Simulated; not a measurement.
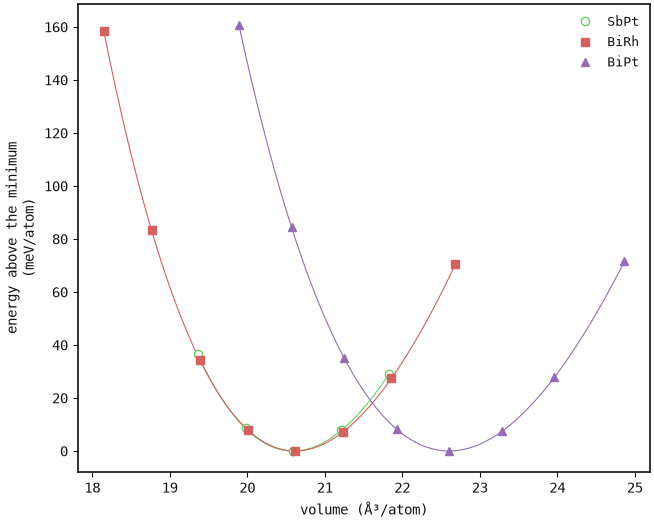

Plotted: energy above the minimum against volume, with one curve for each compound, for BiPt, BiRh and SbPt (all in space group P6_3/mmc (No. 194)).

Method: third-order Birch-Murnaghan fit to density functional energies at scaled volumes of the given relaxed cell, shape and atoms relaxed at each volume (as far as symmetry leaves them free); energies count from the fitted minimum; plane waves with PAW datasets, Γ-centred k mesh. Level: PBEsol, no spin polarisation.

wave cutoff 420 eV; k mesh 12×12×8; occupations Gaussian; smearing width 0.1 eV.

> Order the curves by fitted bulk modulus, smallest first.

BiPt 123, BiRh 132, SbPt 141 GPa.

The computed values:

SbPt:
| volume (Å³/atom) | energy above the minimum (meV/atom) |
| --- | --- |
| 19.360 | 36.6 |
| 19.978 | 8.5 |
| 20.596 | 0.0 |
| 21.213 | 7.8 |
| 21.831 | 29.2 |

BiRh:
| volume (Å³/atom) | energy above the minimum (meV/atom) |
| --- | --- |
| 18.148 | 158.6 |
| 18.766 | 83.2 |
| 19.385 | 34.5 |
| 20.003 | 8.0 |
| 20.622 | 0.0 |
| 21.241 | 7.3 |
| 21.859 | 27.5 |
| 22.684 | 70.4 |

BiPt:
| volume (Å³/atom) | energy above the minimum (meV/atom) |
| --- | --- |
| 19.892 | 160.7 |
| 20.571 | 84.5 |
| 21.249 | 35.1 |
| 21.927 | 8.2 |
| 22.605 | 0.0 |
| 23.283 | 7.4 |
| 23.961 | 27.8 |
| 24.866 | 71.5 |

Wall-clock times with 4 atoms in the input, where recorded: PBEsol fixed-volume relaxation (18 runs), 35 to 92 s each; PBEsol cell relaxation (3 runs), 72 s to 2 min each. They ran on one thread of Arm Neoverse V1. This isn't a like-for-like benchmark. The hosts were shared with other jobs. The program was a development build.
